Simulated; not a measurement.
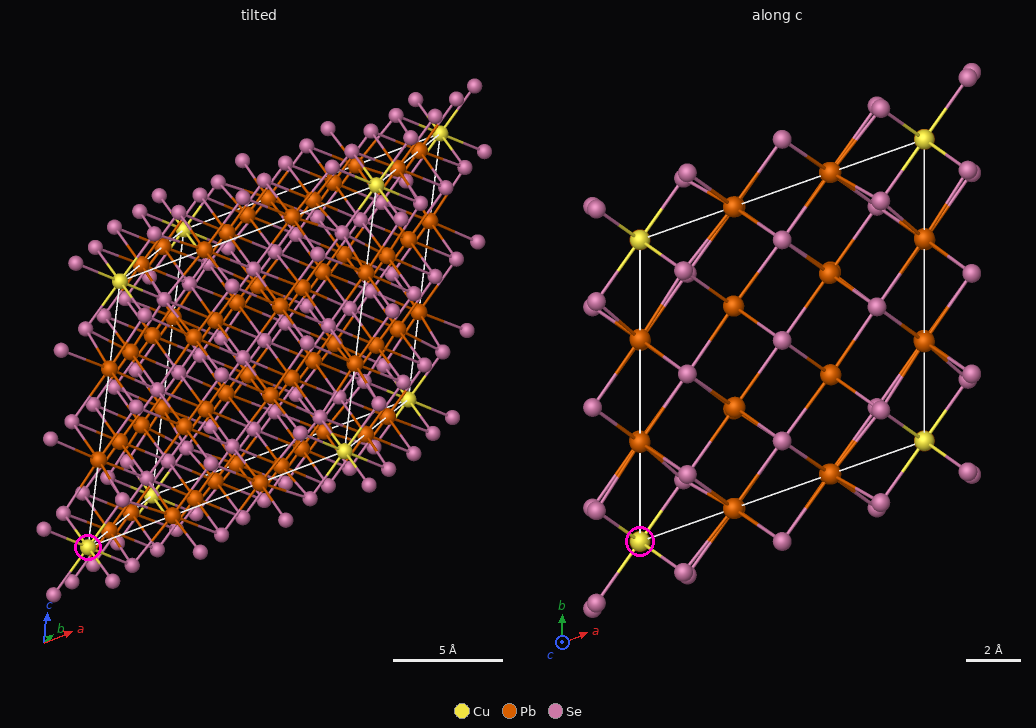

An orthographic ball-and-stick view of the structure, slightly off an axis and along the c axis. The wireframe shows the simulation cell. Bonded atoms from the next cells complete the picture.

The box has a = 12.985 Å, b = 12.985 Å, c = 12.985 Å, α = 60.00°, β = 60.00°, γ = 60.00°.

The composition is CuPb₂₆Se₂₇.

### Identify the Bravais lattice.

Face-centred cubic.

### Describe the circled atom and its bonds.

It is the only copper atom in the cell, bonded to six Se in an octahedral arrangement at about 2.8 Å.

### Give the coordination environment of Pb.

Each Pb has six Se in an octahedral arrangement at about 3.0 to 3.2 Å.

### Is the bonded network molecular, chain-like, layered or three-dimensional?

The bonds build a three-dimensional framework.

### State the coordination numbers.

By the bonds in the drawing, the coordination numbers are Se 6.

The cell started as a measured structure from the Crystallography Open Database, repeated into a supercell with a point defect put in. The atoms were relaxed in a fixed cell with DFT, PBE, plane-wave PAW, scalar-relativistic.

Timing: the run behind this (54 atoms in its input) took 2.3 min of wall time on 4 threads of Intel Xeon 6975P-C (Granite Rapids), with a peak memory of 7.8 GiB. The command was `dft run input.yaml --threads 4 --pin off --max-ram 10240MiB --backend cpu --events-out ev --progress --plain --runs-dir out`. The host was shared with other jobs. The program was a development build.
